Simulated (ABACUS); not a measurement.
MnS: band-structure run (part 1 of 2)

MnS (2 atoms in the cell), computed with Kohn-Sham DFT of a periodic cell, r2SCAN, SG15 ONCV 1.2 PBE, spin-polarised (ABACUS 3.10.1).

The structure derives from a Materials Project entry. It belongs to a series of runs on one base structure; here: bands on the converged density.

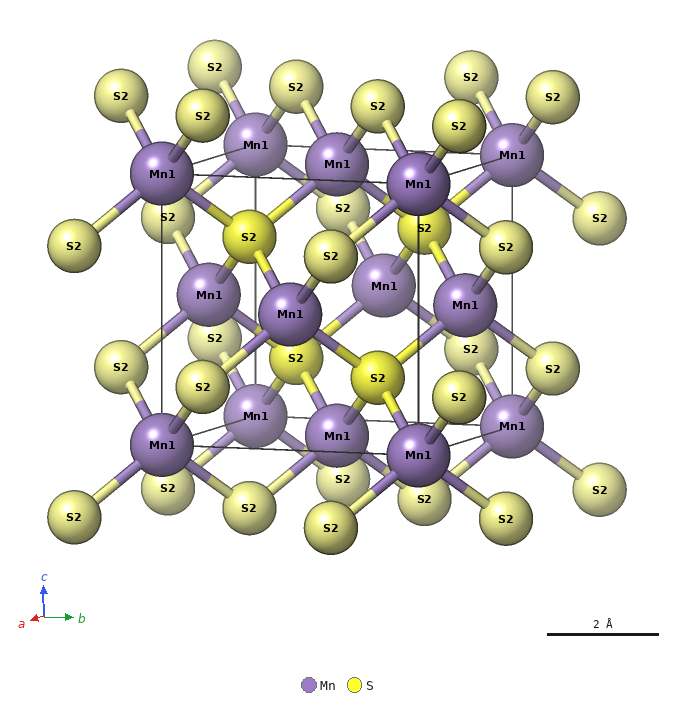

**Figure 1.** The structure (ball-and-stick view of the cell 4 times as large as that of the calculation, set on its symmetry axes, seen slightly off an axis; neighbours outside the cell are drawn fainter; atoms are numbered from 1 in the order of the input). An atom can appear more than once, as a periodic image.

### Key numbers

- outcome: converged
- space group (tolerance 0.01 Å): F-43m (216)
- electrons treated: 21
- net moment of the cell: 4.05 μB
- integrated absolute moment: 4.06 μB
- hardware: 4 threads of AMD EPYC (Zen 5), 16 GiB of memory available, shared host
- wall time: 50 s (CPU time 3.3 min)
- peak memory: 0.76 GiB

### The input
```
INPUT_PARAMETERS
suffix              MnS
calculation         nscf
basis_type          pw
pseudo_dir          ./
symmetry            -1
dft_functional      MGGA_X_R2SCAN+MGGA_C_R2SCAN
ecutwfc             112.0
pseudo_rcut         7
nspin               2
nbands              23
ks_solver           dav
smearing_method     fd
smearing_sigma      0.00367493
scf_thr             1e-08
scf_nmax            100
mixing_type         broyden
mixing_beta         0.4
mixing_tau          1
init_chg            file
pw_diag_thr         1e-07
out_band            1
kpar                4
```

### File STRU
```
ATOMIC_SPECIES
Mn 54.9380 Mn_ONCV_PBE-1.2.upf
S 32.0600 S_ONCV_PBE-1.2.upf

LATTICE_CONSTANT
1.8897261246

LATTICE_VECTORS
3.4980055100 0.0000000000 0.0000000000
1.7490027550 3.0293616342 0.0000000000
1.7490027550 1.0097872114 2.8561095390

ATOMIC_POSITIONS
Direct

Mn
0.0
1
0.0000000000 0.0000000000 0.0000000000 1 1 1 mag 4

S
0.0
1
0.7500000000 0.7500000000 0.7500000000 1 1 1 mag 0
```

### File KPT
```
K_POINTS
12
Line
0.00000000 0.00000000 0.00000000 10 // G
0.50000000 0.00000000 0.50000000 10 // X
0.50000000 0.25000000 0.75000000 10 // W
0.37500000 0.37500000 0.75000000 10 // K
0.00000000 0.00000000 0.00000000 10 // G
0.50000000 0.50000000 0.50000000 10 // L
0.62500000 0.25000000 0.62500000 10 // U
0.50000000 0.25000000 0.75000000 10 // W
0.50000000 0.50000000 0.50000000 10 // L
0.37500000 0.37500000 0.75000000 1 // K
0.62500000 0.25000000 0.62500000 10 // U
0.50000000 0.00000000 0.50000000 1 // X
```

Run as:
```bash
OMP_NUM_THREADS=1 mpirun -np 4 abacus > log
```

### The program's output
```
ABACUS v3.10.1

               Atomic-orbital Based Ab-initio Computation at UStc

 ------------------------------------------------------------------------------------

 READING GENERAL INFORMATION
                           global_out_dir = OUT.MnS/
                           global_in_card = INPUT
                               pseudo_dir = ./
                              orbital_dir =
                                    DSIZE = 4
                                    GSIZE = 1

 READING UNITCELL INFORMATION
                                    ntype = 2
                  lattice constant (Bohr) = 1.88973
              lattice constant (Angstrom) = 1

 READING ATOM TYPE 1
                               atom label = Mn
                      L=0, number of zeta = 1
                      L=1, number of zeta = 1
                      L=2, number of zeta = 1
             number of atom for this type = 1
               magnetization of element 1 = 4

 READING ATOM TYPE 2
                               atom label = S
                      L=0, number of zeta = 1
                      L=1, number of zeta = 1
                      L=2, number of zeta = 1
             number of atom for this type = 1
               magnetization of element 2 = 0

                        TOTAL ATOM NUMBER = 2
DIRECT COORDINATES
    atom                   x                   y                   z     mag                  vx                  vy                  vz
taud_Mn1            0.0000000000        0.0000000000        0.0000000000  4.0000        0.0000000000        0.0000000000        0.0000000000
taud_S1            0.7500000000        0.7500000000        0.7500000000  0.0000        0.0000000000        0.0000000000        0.0000000000

                          Volume (Bohr^3) = 204.241
                             Volume (A^3) = 30.2654

 Lattice vectors: (Cartesian coordinate: in unit of a_0)
             +3.49801                  +0                  +0
               +1.749            +3.02936                  +0
               +1.749            +1.00979            +2.85611
 Reciprocal vectors: (Cartesian coordinate: in unit of 2 pi/a_0)
            +0.285877           -0.165051           -0.116709
                   -0           +0.330103           -0.116709
                   +0                  -0           +0.350127
 The esolver type has been set to : ksdft_pw

                PAO radial cut off (Bohr) = 7

 Read in pseudopotential file is Mn_ONCV_PBE-1.2.upf
                     pseudopotential type = NC
          exchange-correlation functional = PBE
                 nonlocal core correction = 0
                        valence electrons = 15
                                     lmax = 2
                           number of zeta = 0
                     number of projectors = 6
                           L of projector = 0
                           L of projector = 0
                           L of projector = 1
                           L of projector = 1
                           L of projector = 2
                           L of projector = 2
 XC functional updated to : MGGA_X_R2SCAN+MGGA_C_R2SCAN
          exchange-correlation functional = MGGA_X_R2SCAN+MGGA_C_R2SCAN
                PAO radial cut off (Bohr) = 7

 Read in pseudopotential file is S_ONCV_PBE-1.2.upf
                     pseudopotential type = NC
          exchange-correlation functional = PBE
                 nonlocal core correction = 0
                        valence electrons = 6
                                     lmax = 1
                           number of zeta = 0
                     number of projectors = 4
                           L of projector = 0
                           L of projector = 0
                           L of projector = 1
                           L of projector = 1
 XC functional updated to : MGGA_X_R2SCAN+MGGA_C_R2SCAN
          exchange-correlation functional = MGGA_X_R2SCAN+MGGA_C_R2SCAN
     initial pseudo atomic orbital number = 0
 The readin total magnetization is 4

 SETUP THE ELECTRONS NUMBER
            electron number of element Mn = 15
      total electron number of element Mn = 15
             electron number of element S = 6
       total electron number of element S = 6
            AUTOSET number of electrons:  = 21
                           occupied bands = 11
                                   NBANDS = 23
                                   NLOCAL = 18

%%%%%%%%%%%%%%%%%%%%%%%%%%%%%%%%%%%%%%%%%%%%%%%%%%%%%%%%%%%%%%%%%%%%%%%%%%%%%%%%%%%%%%%%%%%%%%%%%%%%%%%%%%
 Warning: the number of valence electrons in pseudopotential > 7 for Mn: [Ar] 3d5 4s2
 Pseudopotentials with additional electrons can yield (more) accurate outcomes, but may be less efficient.
 If you're confident that your chosen pseudopotential is appropriate, you can safely ignore this warning.
%%%%%%%%%%%%%%%%%%%%%%%%%%%%%%%%%%%%%%%%%%%%%%%%%%%%%%%%%%%%%%%%%%%%%%%%%%%%%%%%%%%%%%%%%%%%%%%%%%%%%%%%%%

 SETUP THE PLANE WAVE BASIS
 energy cutoff for charge/potential (unit:Ry) = 448
            fft grid for charge/potential = [ 45, 45, 45 ]
                        fft grid division = [ 1, 1, 1 ]
        big fft grid for charge/potential = [ 45, 45, 45 ]
                                     nbxx = 91125
                                     nrxx = 91125

 SETUP PLANE WAVES FOR CHARGE/POTENTIAL
                    number of plane waves = 32647
                         number of sticks = 1345

 PARALLEL PW FOR CHARGE/POTENTIAL
     PROC   COLUMNS(POT)             PW
        1           1345          32647
 --------------- sum -------------------
        1           1345          32647
                            number of |g| = 332
                                  max |g| = 40.3317
                                  min |g| = 0

----------- Double Check Mixing Parameters Begin ------------
mixing_type: broyden
mixing_beta: 0.4
mixing_gg0: 1
mixing_gg0_min: 0.1
mixing_beta_mag: 1.6
mixing_gg0_mag: 0
mixing_ndim: 8
----------- Double Check Mixing Parameters End ------------

 SETUP K-POINTS
                                    nspin = 2
                                   nkstot = 102
K-POINTS DIRECT COORDINATES
 KPOINTS    DIRECT_X    DIRECT_Y    DIRECT_Z  WEIGHT
       1  0.00000000  0.00000000  0.00000000  1.0000
       2  0.05000000  0.00000000  0.05000000  1.0000
       3  0.10000000  0.00000000  0.10000000  1.0000
       4  0.15000000  0.00000000  0.15000000  1.0000
       5  0.20000000  0.00000000  0.20000000  1.0000
       6  0.25000000  0.00000000  0.25000000  1.0000
       7  0.30000000  0.00000000  0.30000000  1.0000
       8  0.35000000  0.00000000  0.35000000  1.0000
       9  0.40000000  0.00000000  0.40000000  1.0000
      10  0.45000000  0.00000000  0.45000000  1.0000
      11  0.50000000  0.00000000  0.50000000  1.0000
      12  0.50000000  0.02500000  0.52500000  1.0000
      13  0.50000000  0.05000000  0.55000000  1.0000
      14  0.50000000  0.07500000  0.57500000  1.0000
      15  0.50000000  0.10000000  0.60000000  1.0000
      16  0.50000000  0.12500000  0.62500000  1.0000
      17  0.50000000  0.15000000  0.65000000  1.0000
      18  0.50000000  0.17500000  0.67500000  1.0000
      19  0.50000000  0.20000000  0.70000000  1.0000
      20  0.50000000  0.22500000  0.72500000  1.0000
      21  0.50000000  0.25000000  0.75000000  1.0000
      22  0.48750000  0.26250000  0.75000000  1.0000
      23  0.47500000  0.27500000  0.75000000  1.0000
      24  0.46250000  0.28750000  0.75000000  1.0000
      25  0.45000000  0.30000000  0.75000000  1.0000
      26  0.43750000  0.31250000  0.75000000  1.0000
      27  0.42500000  0.32500000  0.75000000  1.0000
      28  0.41250000  0.33750000  0.75000000  1.0000
      29  0.40000000  0.35000000  0.75000000  1.0000
      30  0.38750000  0.36250000  0.75000000  1.0000
[... 72 further k points ...]

           k-point number in this process = 26
       minimum distributed K point number = 25
                             nks(nspin=2) = 52
                          nkstot(nspin=2) = 204

[... K-POINTS CARTESIAN COORDINATES: 52 rows ...]

[... K-POINTS DIRECT COORDINATES: 52 rows ...]

 SETUP PLANE WAVES FOR WAVE FUNCTIONS
     energy cutoff for wavefunc (unit:Ry) = 112
              fft grid for wave functions = [ 45, 45, 45 ]
                    number of plane waves = 5029
                         number of sticks = 379

 PARALLEL PW FOR WAVE FUNCTIONS
     PROC   COLUMNS(POT)             PW
        1            379           5029
 --------------- sum -------------------
        1            379           5029

 SETUP NONLOCAL PSEUDOPOTENTIALS IN PLANE WAVE BASIS
 Mn non-local projectors:
 projector 1 L=0
 projector 2 L=0
 projector 3 L=1
 projector 4 L=1
 projector 5 L=2
 projector 6 L=2
 S non-local projectors:
 projector 1 L=0
 projector 2 L=0
 projector 3 L=1
 projector 4 L=1
      TOTAL NUMBER OF NONLOCAL PROJECTORS = 26

 Init Non-Local PseudoPotential table :
 Init Non-Local-Pseudopotential done.

                                     npwx = 4128

 -------------------------------------------
 NONSELF-CONSISTENT
 -------------------------------------------
                                 init_chg = file
 try to read charge from file
 Read in the charge density: OUT.MnS//MnS-CHARGE-DENSITY.restart
 try to read kinetic energy density from file
 Read in the kinetic energy density: OUT.MnS//MnS-TAU-DENSITY.restart

 PW ALGORITHM --------------- ION=   1  ELEC=   1--------------------------------

 k(1/204) Iter steps (avg)=12 threshold=1e-07

 k(2/204) Iter steps (avg)=12 threshold=1e-07

 k(3/204) Iter steps (avg)=12 threshold=1e-07
 k(4/204) Iter steps (avg)=12 threshold=1e-07
 k(5/204) Iter steps (avg)=13 threshold=1e-07
 k(6/204) Iter steps (avg)=16 threshold=1e-07
 k(7/204) Iter steps (avg)=18 threshold=1e-07
```
